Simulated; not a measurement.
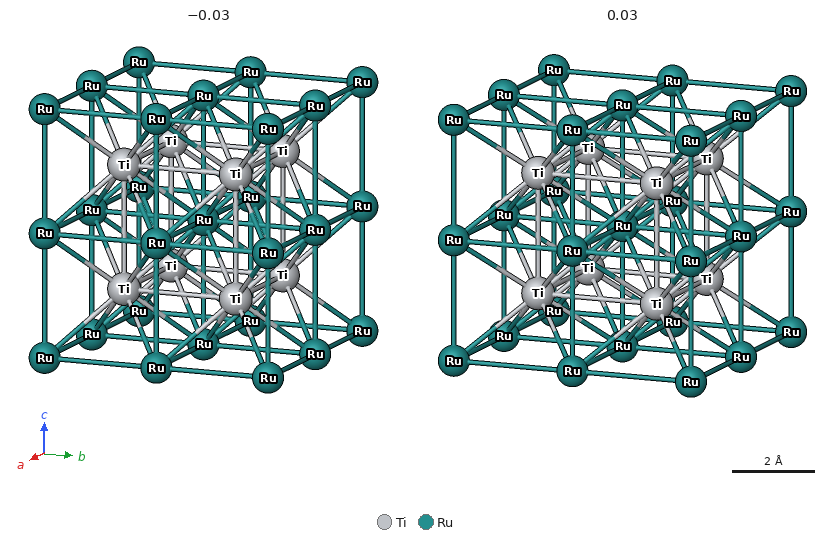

Solid TiRu (set up in Pm-3m), under biaxial strain in the a–b plane (c relaxed, atoms fixed by symmetry), with energies (extrapolated to zero smearing) counted from the relaxed crystal, which is the row at zero. The picture shows the first and the last member. A ball-and-stick model of the cell of the calculation, repeated 2 × 2 × 2 with one cell outlined, seen slightly off an axis.

Computed with an electronic-structure code: DFT r2SCAN, scalar-relativistic, plane waves, PAW. Settings: plane-wave cutoff 500 eV; k-point mesh 14 × 14 × 14; occupations gaussian; smearing width 0.1 eV; no spin polarisation; force threshold 0.008 eV/Å.

| strain | energy (meV/atom) | a (Å) | c (Å) |
| --- | --- | --- | --- |
| −0.03 | 43.96 | 2.974 | 3.120 |
| −0.02 | 19.16 | 3.005 | 3.100 |
| −0.01 | ? | ? | ? |
| 0.0 | 0.00 | 3.066 | 3.066 |
| 0.01 | 4.44 | 3.097 | 3.050 |
| 0.02 | 17.28 | 3.127 | 3.036 |
| 0.03 | 38.16 | 3.158 | 3.023 |

Q: One row is withheld. What does the calculation give there?

A: A parabola through three neighbouring rows (−0.03, −0.02, 0.0) gives, with Lagrange weights, (−0.3333)(43.96) + (1.0000)(19.16) + (0.3333)(0.00) = 4.51 meV/atom. The calculation gives 4.66 meV/atom (a = 3.035 Å, c = 3.082 Å). The estimate is 0.15 meV/atom too low. From the first member to the last: Ru–Ru 2.974 → 3.158 Å, Ti–Ti 2.974 → 3.158 Å, Ru–Ru 3.120 → 3.023 Å.

The whole series:

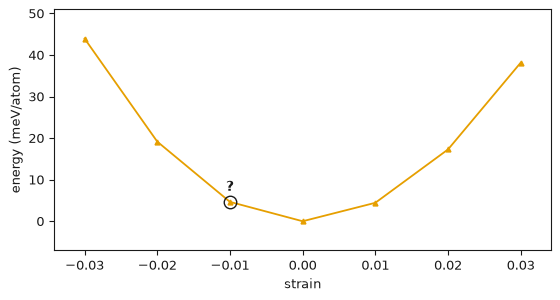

Wall times with 2 atoms in the input, where recorded: r2SCAN single point, 9.9 s; r2SCAN cell relaxation (6 runs), 72 to 84 s each. They ran on one thread (processor not recorded). Each time covers all that its run computed. The program was a development build.
